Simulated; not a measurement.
**Geometry relaxation, with input and output: MgGa₈N₈ (charge +2) (part 1 of 2)**

The run: geometry relaxation of MgGa₈N₈ (defect cell, 17 atoms in the cell, total charge +2). Method and program: DFT PBE, scalar-relativistic, plane waves, PAW, no spin polarisation.

The structure derives from a Materials Project entry. It belongs to a series of runs on one base structure; here: Mg interstitial, charge +2, atoms relaxed. Figures and captions count atoms from 1; the log counts them from 0 in places.

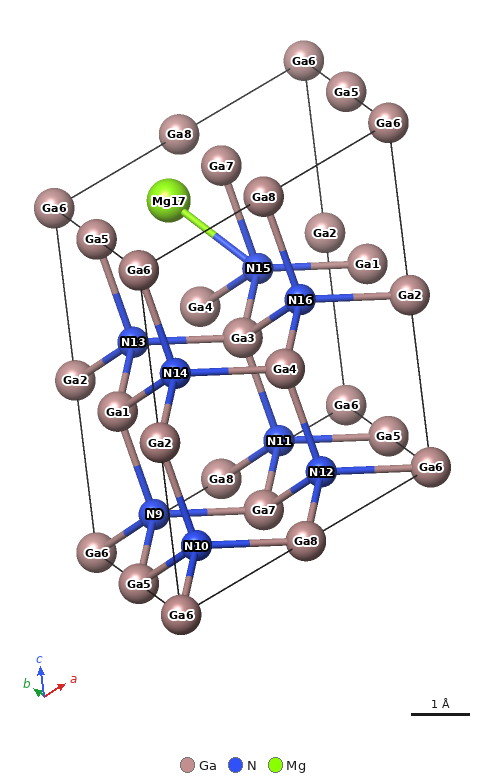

Figure 1. The structure as given in the input (ball-and-stick view of the cell of the calculation, seen slightly off an axis; atoms are numbered from 1 in the order of the input). An atom can appear more than once, as a periodic image.

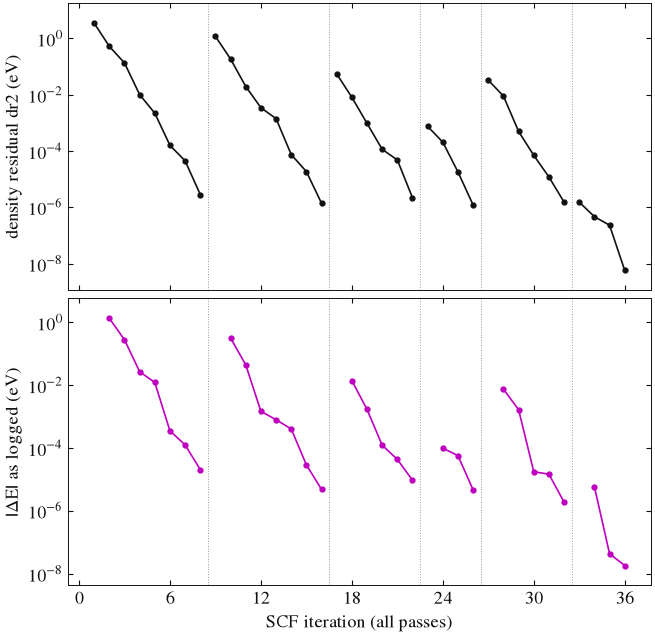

Figure 2. Convergence of the self-consistent field: density residual dr2 and size of the energy change against the SCF iteration. The dotted lines part the SCF passes of the relaxation: geometry steps, rejected trials and re-solves on a re-selected basis. The 6 passes take 4 to 8 iterations each, 36 in all.

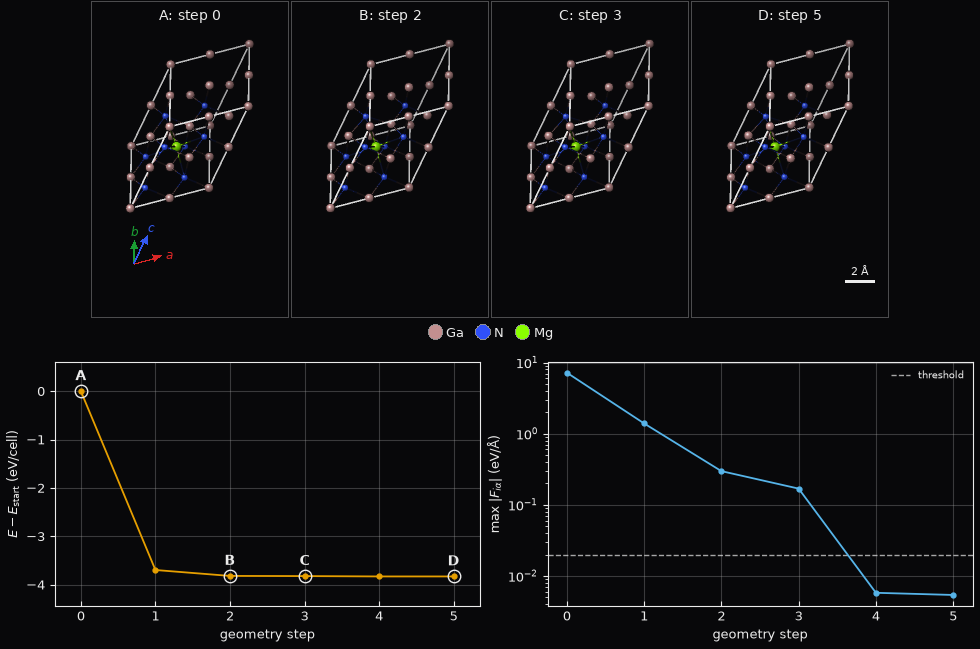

Figure 3. Frames of the relaxation (ball-and-stick view of the cell of the calculation (origin shifted), seen at an oblique angle) above the curves, on which the letters mark them (the first geometry is step 0 here and step 1 in the log).

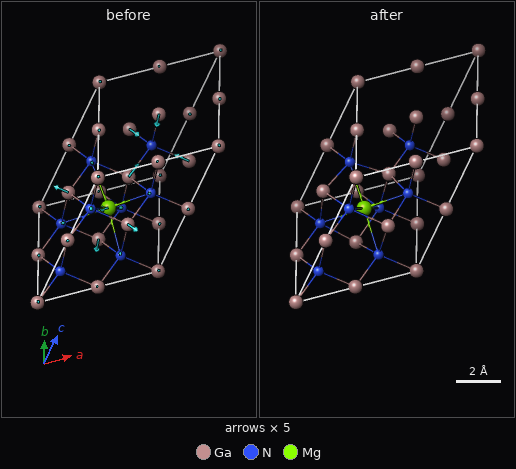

Figure 4. Before (left) and after (right) the relaxation, at one scale (ball-and-stick view of the cell of the calculation (origin shifted), seen at an oblique angle). The teal arrows give the displacements, magnified 5 times. The largest moves, 0.19 Å, are those of Ga7 and Ga8. By element the largest moves are Ga 0.19 Å, Mg 0.10 Å, N 0.05 Å. The lattice vectors keep their values. Distances before and after: Ga4–N12 1.970 → 1.790 Å, N14–Mg17 2.370 → 2.233 Å, N9–Mg17 2.339 → 2.232 Å, N10–Mg17 2.290 → 2.232 Å. Among the angles that change: Ga6–N10–Ga8 109.5° → 121.2°, Ga8–N10–Mg17 51.9° → 60.6°, Ga8–N16–Mg17 53.3° → 60.6°. After 5 geometry steps the energy has fallen by 3.829 eV per cell of the calculation. The largest force component goes from 7.2 to 0.0054 eV/Å. (Atoms are counted from 1 in the order of the input.)

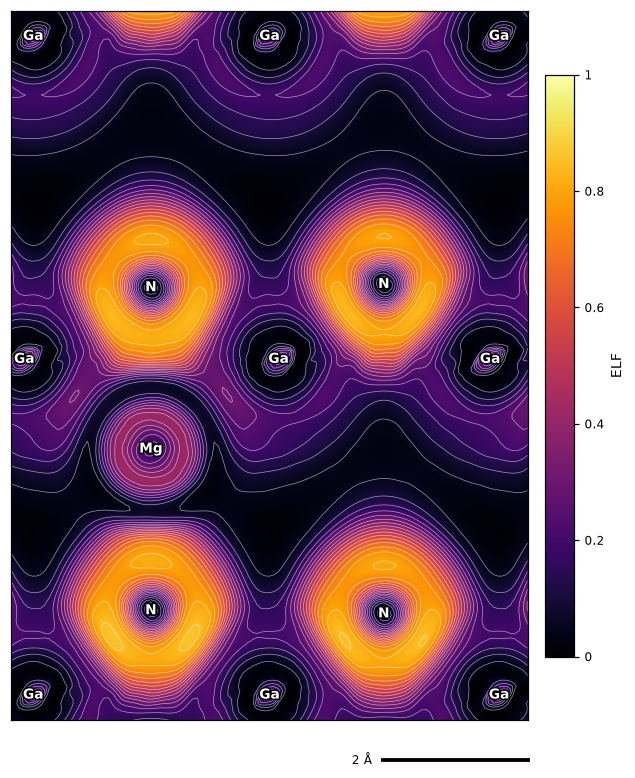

Figure 5. ELF on the (11̄0) plane of the calculation cell. The section cuts through Ga, N and Mg sites. Ga–N (1.79 Å): the ELF is about 0.50 at the midpoint. Mg–N (2.23 Å): the ELF is about 0.45 at the midpoint. Ga–N (1.94 Å): the ELF is about 0.50 at the midpoint. Ga–N (2.00 Å): the ELF is about 0.45 at the midpoint. In a PAW calculation such maps are meaningful between the atoms, not at the nuclei.

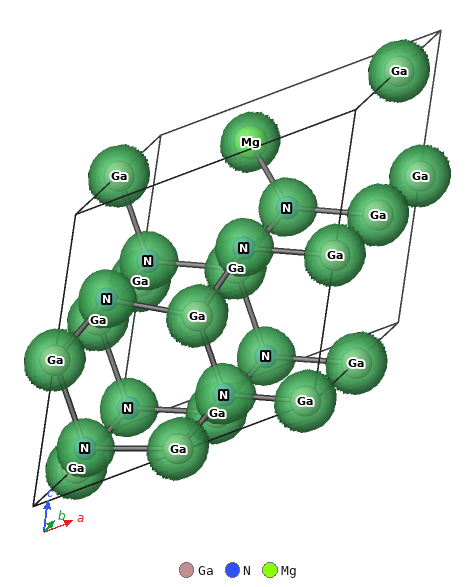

Figure 6. Isosurface of the valence pseudo-density at 1.5 e/Å³ (green), seen slightly off an axis. Sticks mark near contacts. The outline is the calculation cell. At this value the density breaks into separate islands; it holds about 65 % of the electrons treated as valence (semicore included). It is pinched off along the Ga–N (1.79 Å), Mg–N (2.23 Å), Ga–N (1.94 Å) and Ga–N (2.00 Å) contacts. On the grid the lowest density along these lines, outside the cores, is 0.97 e/Å³ (Ga–N, 1.79 Å), 0.3 e/Å³ (Mg–N, 2.23 Å), 0.73 e/Å³ (Ga–N, 1.94 Å) and 0.64 e/Å³ (Ga–N, 2.00 Å).

These pictures come from the run below.

### Input file
```yaml
crystal:
  lattice:
    - [4.5484769843, 0.0, 4.5484769843]
    - [0.0, -4.5484769843, 4.5484769843]
    - [4.5484769843, -4.5484769843, 0.0]
  atoms:
    - { symbol: Ga, position: [0.0, 0.5, 0.5] }
    - { symbol: Ga, position: [0.0, 0.0, 0.5] }
    - { symbol: Ga, position: [0.5, 0.5, 0.5] }
    - { symbol: Ga, position: [0.5, 0.0, 0.5] }
    - { symbol: Ga, position: [0.0, 0.5, 1.0] }
    - { symbol: Ga, position: [0.0, 0.0, 1.0] }
    - { symbol: Ga, position: [0.5, 0.5, 1.0] }
    - { symbol: Ga, position: [0.5, 0.0, 1.0] }
    - { symbol: "N", position: [0.125, 0.625, 0.125] }
    - { symbol: "N", position: [0.125, 0.125, 0.125] }
    - { symbol: "N", position: [0.625, 0.625, 0.125] }
    - { symbol: "N", position: [0.625, 0.125, 0.125] }
    - { symbol: "N", position: [0.125, 0.625, 0.625] }
    - { symbol: "N", position: [0.125, 0.125, 0.625] }
    - { symbol: "N", position: [0.625, 0.625, 0.625] }
    - { symbol: "N", position: [0.625, 0.125, 0.625] }
    - { symbol: Mg, position: [0.3937811137, 0.8700466822, 0.8771280631] }
total_charge: 2
basis:
  ecutwfc: 420
  xc_grid: 2
kpoints:
  mp_grid: { grid: [3, 3, 3], shift: [0.0, 0.0, 0.0] }
hamiltonian:
  xc: pbe
scf:
  occupations: { method: gaussian, width: 0.02 }
output:
  forces: true
  stress: false
  eigenvalues: true
  write_density: true
  write_potential: true
  elf: true
  volumetric_format: npy
relax:
  adjacent_minimum: "off"
  f_tol: 0.02
  max_steps: 60
```

Run as:
```bash
dft run input.yaml --threads 4 --pin off --max-ram 10240MiB --backend cpu --events-out ev --progress --plain --runs-dir out
```

### Log
```
Engine: dft, aarch64-unknown-linux-gnu
Pseudopotentials: kind: paw
Pseudopotential: Ga, paw, valence charge 13, recommended cutoff 420 eV (normal), Ga.paw
Pseudopotential: N, paw, valence charge 5, recommended cutoff 420 eV (normal), N.paw
Pseudopotential: Mg, paw, valence charge 10, recommended cutoff 420 eV (normal), Mg.paw
Functional definition: PBE
  parameter kappa = 0.804
  parameter beta = 0.06672455060314922
  exchange = pbe_x(kappa = kappa, mu = beta*pi^2/3)
  correlation = pbe_c(beta = beta)
Crystal: 17 atoms, lattice volume = 188.204 Å³
Basis set: ecut = 420 eV, 3695 PW (Γ), exchange–correlation on 90×90×90 points (8 copies of the dense FFT grid, shifted against one another)
Bands: 93, of which v1, the nominal top of the filled ones, is band 76 counted from 1 (75 counted from 0)
Symmetry: 1 space group operations
Space group: P1 (ITA 1), of the structure as read, at distance tolerance 5.7e-5 Å
k-points: 14 of 27 (time reversal used)
Non-local potential: Ga, projectors of the file, l = 0: 2, l = 1: 2, l = 2: 3, l = 3: 1
Non-local potential: N, projectors of the file, l = 0: 2, l = 1: 2, l = 2: 1
Non-local potential: Mg, projectors of the file, l = 0: 3, l = 1: 2, l = 2: 1
PAW form: soft (Blöchl's): semilocal exchange-correlation on the pseudo side does not see the compensation charge
PAW one-centre angular grid: Ga, 590 points (default); XC on 64 Gauss nodes
PAW one-centre angular grid: N, 110 points (default); XC on 64 Gauss nodes
PAW one-centre angular grid: Mg, 110 points (default); XC on 64 Gauss nodes
Initial density: superposition of atomic densities (neutral atoms scaled as one to the charged cell's electrons: chi_scale 0, normalization atom), corrected by the library's trained network
Initial wavefunctions: pseudopotential atomic-orbital guess
Functional: x = pbe(κ = 0.804, μ = 0.2195149727645171), c = pbe(β = 0.06672455060314922)
SCF iter   1: F=—  HF=-35282.660496 eV  |F-HF|=—  |Δ(HF+E_count)|=         —  Δρ=5.81e-2  dr2=3.46e0  ethr=1.77e-3  ⟨swp⟩=6.4  Hψ=4764  notcnv=0  defer=39
preconditioner: auto → Resta (q_TF=auto, 2.633 Å⁻¹)  ε∞=4.4  [insulator: Δε(μ)=1.646 eV  Ē_g=17.558 eV  σ=0.020 eV  W_gap=1.00  n_scr=58 (ndim 8)  ℏωp=32.5 eV  f_vac=0.001  D(μ)=0.00/eV (n_scr^D=0)  ε∞_Penn≈4.4]
SCF iter   2: F=—  HF=-35281.324530 eV  |F-HF|=—  |Δ(HF+E_count)|=    1.34e0  Δρ=1.98e-2  dr2=5.17e-1  ethr=1.77e-3  ⟨swp⟩=2.0  Hψ=2558  notcnv=0  defer=135
SCF iter   3: F=—  HF=-35281.047436 eV  |F-HF|=—  |Δ(HF+E_count)|=   2.77e-1  Δρ=8.49e-3  dr2=1.33e-1  ethr=3.40e-4  ⟨swp⟩=2.0  Hψ=2266  notcnv=0  defer=135
SCF iter   4: F=—  HF=-35281.020623 eV  |F-HF|=—  |Δ(HF+E_count)|=   2.68e-2  Δρ=2.88e-3  dr2=9.98e-3  ethr=8.76e-5  ⟨swp⟩=2.6  Hψ=2245  notcnv=0  defer=135
SCF iter   5: F=—  HF=-35281.032681 eV  |F-HF|=—  |Δ(HF+E_count)|=   1.21e-2  Δρ=1.17e-3  dr2=2.19e-3  ethr=6.57e-6  ⟨swp⟩=2.0  Hψ=2404  notcnv=0  defer=135
SCF iter   6: F=—  HF=-35281.032333 eV  |F-HF|=—  |Δ(HF+E_count)|=   3.48e-4  Δρ=2.81e-4  dr2=1.57e-4  ethr=1.44e-6  ⟨swp⟩=2.0  Hψ=2096  notcnv=0  defer=135
SCF iter   7: F=—  HF=-35281.032457 eV  |F-HF|=—  |Δ(HF+E_count)|=   1.25e-4  Δρ=1.53e-4  dr2=4.44e-5  ethr=1.03e-7  ⟨swp⟩=2.0  Hψ=2136  notcnv=0  defer=135
SCF iter   8: F=-35281.032477 eV  HF=-35281.032478 eV  |F-HF|=8.83e-7  |Δ(HF+E_count)|=   2.04e-5  Δρ=4.92e-5  dr2=2.83e-6  ethr=6.58e-9  ⟨swp⟩=14.6  Hψ=11611  notcnv=0
SCF 1 converged in 8 iterations: F = -35281.032477 eV  dr2 = 2.83e-6
  greatest PAW one-centre occupation: 1.001 electrons in one spin orbital (limit 2), on the Mg atom at site 16 (counted from 0), in its partial waves of l = 1
relax step   1: F+E_penalty+E_count = -35281.03247694 eV  Δ(F+E_penalty+E_count) = +0.000e0 eV  max|allowed force component| = 7.207e0 eV/Å  Δτ_max = 0.0000 Å  (8 SCF iters, dr2 threshold 1.00e-5 eV, accepted)
Initial density: handed on by an earlier stage of this run
Initial wavefunctions: those handed on with the density
iter 1 solved again at ethr=7.67e-4 eV; its pass at ethr=3.10e-3 eV (dr2=1.17e0 eV) is discarded
SCF iter   1: F=—  HF=-35285.087359 eV  |F-HF|=—  |Δ(HF+E_count)|=         —  Δρ=3.74e-2  dr2=1.17e0  ethr=7.67e-4  ⟨swp⟩=1.0  Hψ=4931  notcnv=0  defer=133
preconditioner: auto → Resta (q_TF=auto, 2.633 Å⁻¹)  ε∞=4.9  [insulator: Δε(μ)=1.447 eV  Ē_g=16.542 eV  σ=0.020 eV  W_gap=1.00  n_scr=58 (ndim 8)  ℏωp=32.5 eV  f_vac=0.005  D(μ)=0.00/eV (n_scr^D=0)  ε∞_Penn≈4.9]
SCF iter   2: F=—  HF=-35284.770860 eV  |F-HF|=—  |Δ(HF+E_count)|=   3.16e-1  Δρ=1.63e-2  dr2=1.83e-1  ethr=7.67e-4  ⟨swp⟩=2.0  Hψ=2278  notcnv=0  defer=133
SCF iter   3: F=—  HF=-35284.726902 eV  |F-HF|=—  |Δ(HF+E_count)|=   4.40e-2  Δρ=4.27e-3  dr2=1.94e-2  ethr=1.20e-4  ⟨swp⟩=3.0  Hψ=2603  notcnv=0  defer=135
SCF iter   4: F=—  HF=-35284.728362 eV  |F-HF|=—  |Δ(HF+E_count)|=   1.46e-3  Δρ=1.03e-3  dr2=3.43e-3  ethr=1.27e-5  ⟨swp⟩=2.0  Hψ=2344  notcnv=0  defer=135
SCF iter   5: F=—  HF=-35284.729155 eV  |F-HF|=—  |Δ(HF+E_count)|=   7.93e-4  Δρ=7.27e-4  dr2=1.40e-3  ethr=2.25e-6  ⟨swp⟩=2.0  Hψ=2277  notcnv=0  defer=135
SCF iter   6: F=—  HF=-35284.728754 eV  |F-HF|=—  |Δ(HF+E_count)|=   4.01e-4  Δρ=1.58e-4  dr2=7.42e-5  ethr=9.19e-7  ⟨swp⟩=2.0  Hψ=2156  notcnv=0  defer=135
SCF iter   7: F=—  HF=-35284.728783 eV  |F-HF|=—  |Δ(HF+E_count)|=   2.90e-5  Δρ=1.13e-4  dr2=1.85e-5  ethr=4.88e-8  ⟨swp⟩=18.4  Hψ=13762  notcnv=0
SCF iter   8: F=-35284.728778 eV  HF=-35284.728779 eV  |F-HF|=3.62e-7  |Δ(HF+E_count)|=   4.79e-6  Δρ=2.45e-5  dr2=1.38e-6  ethr=1.22e-8  ⟨swp⟩=11.5  Hψ=11968  notcnv=0
SCF 2 converged in 8 iterations: F = -35284.728778 eV  dr2 = 1.38e-6
  greatest PAW one-centre occupation: 1.000 electrons in one spin orbital (limit 2), on the Mg atom at site 16 (counted from 0), in its partial waves of l = 1
relax step   2: F+E_penalty+E_count = -35284.72877817 eV  Δ(F+E_penalty+E_count) = -3.696e0 eV  max|allowed force component| = 1.394e0 eV/Å  Δτ_max = 0.1680 Å  (8 SCF iters, dr2 threshold 1.00e-4 eV, accepted)
SCF iter   1: F=—  HF=-35284.866454 eV  |F-HF|=—  |Δ(HF+E_count)|=         —  Δρ=8.17e-3  dr2=5.43e-2  ethr=3.88e-4  ⟨swp⟩=3.4  Hψ=2855  notcnv=0  defer=137
preconditioner: auto → Resta (q_TF=auto, 2.633 Å⁻¹)  ε∞=4.9  [insulator: Δε(μ)=1.376 eV  Ē_g=16.423 eV  σ=0.020 eV  W_gap=1.00  n_scr=58 (ndim 8)  ℏωp=32.5 eV  f_vac=0.005  D(μ)=0.00/eV (n_scr^D=0)  ε∞_Penn≈4.9]
SCF iter   2: F=—  HF=-35284.852635 eV  |F-HF|=—  |Δ(HF+E_count)|=   1.38e-2  Δρ=3.62e-3  dr2=8.03e-3  ethr=3.57e-5  ⟨swp⟩=2.0  Hψ=2607  notcnv=0  defer=137
SCF iter   3: F=—  HF=-35284.850941 eV  |F-HF|=—  |Δ(HF+E_count)|=   1.69e-3  Δρ=9.87e-4  dr2=9.54e-4  ethr=5.28e-6  ⟨swp⟩=2.0  Hψ=2274  notcnv=0  defer=137
SCF iter   4: F=—  HF=-35284.851063 eV  |F-HF|=—  |Δ(HF+E_count)|=   1.22e-4  Δρ=1.96e-4  dr2=1.14e-4  ethr=6.27e-7  ⟨swp⟩=2.0  Hψ=2219  notcnv=0  defer=137
SCF iter   5: F=—  HF=-35284.851107 eV  |F-HF|=—  |Δ(HF+E_count)|=   4.32e-5  Δρ=1.45e-4  dr2=4.78e-5  ethr=6.58e-8  ⟨swp⟩=16.5  Hψ=12366  notcnv=0
SCF iter   6: F=-35284.851097 eV  HF=-35284.851097 eV  |F-HF|=2.67e-7  |Δ(HF+E_count)|=   9.36e-6  Δρ=2.77e-5  dr2=2.17e-6  ethr=3.14e-8  ⟨swp⟩=12.4  Hψ=12276  notcnv=0
SCF 3 converged in 6 iterations: F = -35284.851097 eV  dr2 = 2.17e-6
  greatest PAW one-centre occupation: 1.000 electrons in one spin orbital (limit 2), on the Mg atom at site 16 (counted from 0), in its partial waves of l = 0
relax step   3: F+E_penalty+E_count = -35284.85109743 eV  Δ(F+E_penalty+E_count) = -1.223e-1 eV  max|allowed force component| = 2.977e-1 eV/Å  Δτ_max = 0.0436 Å  (6 SCF iters, dr2 threshold 1.00e-4 eV, accepted)
SCF iter   1: F=—  HF=-35284.854673 eV  |F-HF|=—  |Δ(HF+E_count)|=         —  Δρ=6.54e-4  dr2=7.45e-4  ethr=7.27e-6  ⟨swp⟩=2.8  Hψ=2882  notcnv=0  defer=137
preconditioner: auto → Resta (q_TF=auto, 2.633 Å⁻¹)  ε∞=4.9  [insulator: Δε(μ)=1.374 eV  Ē_g=16.414 eV  σ=0.020 eV  W_gap=1.00  n_scr=58 (ndim 8)  ℏωp=32.5 eV  f_vac=0.004  D(μ)=0.00/eV (n_scr^D=0)  ε∞_Penn≈4.9]
SCF iter   2: F=—  HF=-35284.854574 eV  |F-HF|=—  |Δ(HF+E_count)|=   9.86e-5  Δρ=3.42e-4  dr2=2.05e-4  ethr=4.90e-7  ⟨swp⟩=2.0  Hψ=1540  notcnv=0  defer=137
SCF iter   3: F=—  HF=-35284.854517 eV  |F-HF|=—  |Δ(HF+E_count)|=   5.68e-5  Δρ=9.35e-5  dr2=1.79e-5  ethr=1.35e-7  ⟨swp⟩=2.0  Hψ=2215  notcnv=0  defer=137
SCF iter   4: F=-35284.854512 eV  HF=-35284.854513 eV  |F-HF|=4.02e-7  |Δ(HF+E_count)|=   4.61e-6  Δρ=2.69e-5  dr2=1.20e-6  ethr=3.64e-9  ⟨swp⟩=15.0  Hψ=12384  notcnv=0
SCF 4 converged in 4 iterations: F = -35284.854512 eV  dr2 = 1.20e-6
relax step   4: F+E_penalty+E_count = -35284.85451228 eV  Δ(F+E_penalty+E_count) = -3.415e-3 eV  max|allowed force component| = 1.690e-1 eV/Å  Δτ_max = 0.0085 Å  (4 SCF iters, dr2 threshold 5.54e-6 eV, accepted)
SCF iter   1: F=—  HF=-35284.870884 eV  |F-HF|=—  |Δ(HF+E_count)|=         —  Δρ=6.54e-3  dr2=3.27e-2  ethr=3.32e-4  ⟨swp⟩=3.1  Hψ=2853  notcnv=0  defer=129
preconditioner: auto → Resta (q_TF=auto, 2.633 Å⁻¹)  ε∞=4.9  [insulator: Δε(μ)=1.374 eV  Ē_g=16.426 eV  σ=0.020 eV  W_gap=1.00  n_scr=58 (ndim 8)  ℏωp=32.5 eV  f_vac=0.004  D(μ)=0.00/eV (n_scr^D=0)  ε∞_Penn≈4.9]
SCF iter   2: F=—  HF=-35284.863460 eV  |F-HF|=—  |Δ(HF+E_count)|=   7.42e-3  Δρ=3.30e-3  dr2=8.85e-3  ethr=2.15e-5  ⟨swp⟩=2.0  Hψ=2657  notcnv=0  defer=129
SCF iter   3: F=—  HF=-35284.861810 eV  |F-HF|=—  |Δ(HF+E_count)|=   1.65e-3  Δρ=4.55e-4  dr2=4.93e-4  ethr=5.82e-6  ⟨swp⟩=2.0  Hψ=2332  notcnv=0  defer=129
SCF iter   4: F=—  HF=-35284.861827 eV  |F-HF|=—  |Δ(HF+E_count)|=   1.75e-5  Δρ=2.08e-4  dr2=6.96e-5  ethr=3.24e-7  ⟨swp⟩=2.0  Hψ=2195  notcnv=0  defer=129
SCF iter   5: F=—  HF=-35284.861813 eV  |F-HF|=—  |Δ(HF+E_count)|=   1.46e-5  Δρ=8.22e-5  dr2=1.19e-5  ethr=4.58e-8  ⟨swp⟩=2.0  Hψ=2179  notcnv=0  defer=129
SCF iter   6: F=-35284.861809 eV  HF=-35284.861811 eV  |F-HF|=1.85e-6  |Δ(HF+E_count)|=   1.88e-6  Δρ=2.38e-5  dr2=1.52e-6  ethr=1.17e-9  ⟨swp⟩=14.9  Hψ=10599  notcnv=0
SCF 5 converged in 6 iterations: F = -35284.861809 eV  dr2 = 1.52e-6
relax step   5: F+E_penalty+E_count = -35284.86180908 eV  Δ(F+E_penalty+E_count) = -7.297e-3 eV  max|allowed force component| = 5.798e-3 eV/Å  Δτ_max = 0.0548 Å  (6 SCF iters, dr2 threshold 1.78e-6 eV, accepted)
iter 1 solved again at ethr=9.98e-10 eV; its pass at ethr=3.10e-3 eV (dr2=1.52e-6 eV) is discarded
```

Run time: a run of the PBE relaxation behind this (17 atoms in its input) took 50 s of wall time on 4 threads of Arm Neoverse V2, with a peak memory of 0.78 GiB. The host was shared with other jobs. The program was a development build.
